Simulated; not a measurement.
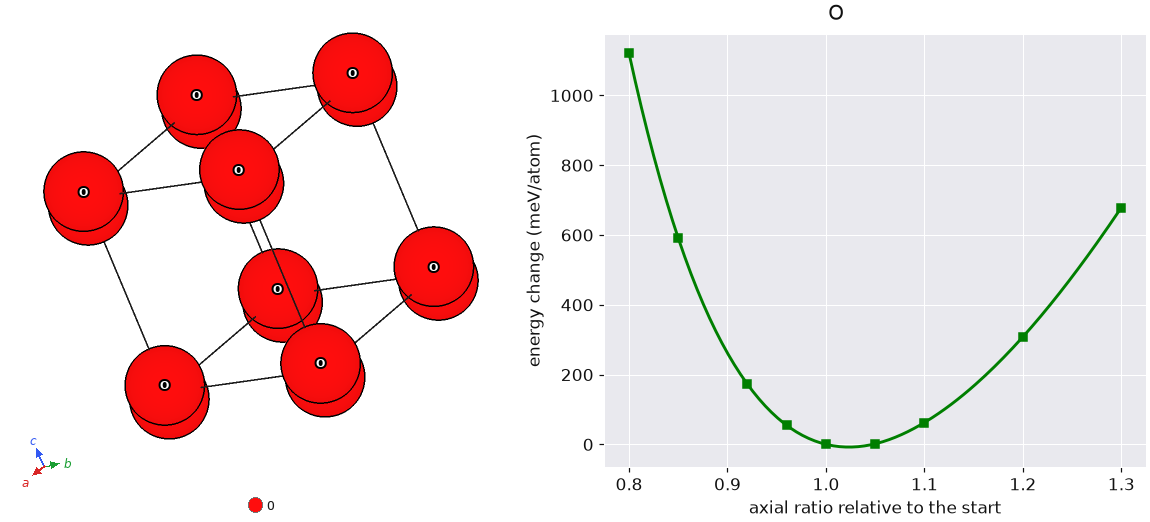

Plotted: energy change against relative axial ratio for O, space group R-3m (No. 166). The cell is drawn beside the plot.

Starting cell:
```xyz
2
Lattice="1.4233 0.8218 3.4083 -1.4233 0.8218 3.4083 0.0000 -1.6435 3.4083" Properties=species:S:1:pos:R:3 pbc="T T T"
O     0.0000    0.0000    0.5900
O     0.0000    0.0000    9.6349
```

Method: deformation of a crystal at fixed volume, lengths along the axis scaled against those across it, fractional coordinates fixed, by plane-wave density functional theory with PAW datasets, free energies less that of the undisturbed cell, pressure positive in compression; scalar-relativistic. Level: r2SCAN, collinear spin.

wave cutoff 500 eV; k mesh 12×12×12; occupations Gaussian; smearing width 0.05 eV; k shift (0, 0, 0) (mesh steps); start as given; path axial; axis direction (0, 0, 1) (Cartesian unit vector).

From this curve and the settings, what does the calculation give for the pressure, total moment and gap on the k mesh at the same points?

The pressure falls from 75 GPa at relative axial ratio 0.80 to −29 GPa at 1.30, and changes sign near 1.09. The total moment falls from 2.000 μB/cell at relative axial ratio 0.80 to 0.236 μB/cell at 1.30. The gap on the k mesh is zero at relative axial ratio 1.30 and open elsewhere, at most 1.215 eV at 0.85.

```csv
axial ratio relative to the start,pressure (GPa),total moment (μB/cell),gap on the k mesh (eV)
0.80,75,2.000,1.178
0.85,53,2.000,1.215
0.92,30,2.000,1.160
0.96,20,2.000,1.102
1.00,12,2.000,1.028
1.05,4,2.000,0.917
1.10,-2,2.000,0.787
1.20,-9,2.000,0.477
1.30,-29,0.236,0.000
```

Keep in mind: gap closes along the scan on a mesh chosen for the insulator; reference crystal is not relaxed; state may not be the lowest; the atomic fractions, and in a volume scan the shape, are frozen while scaling, which makes layered, chain and framework solids too stiff.

Timing: 8 of the runs behind this (r2SCAN single point; inputs of 2 atoms) took 22 to 33 s of wall time each (median 25 s), on one thread of Arm Neoverse V1. Launch command: `dft run input.yaml --threads 1 --pin off --max-ram 2560MiB --backend cpu --events-out ev --progress --plain --runs-dir out`. The hosts were shared, so the times are rough. The program was a development build.
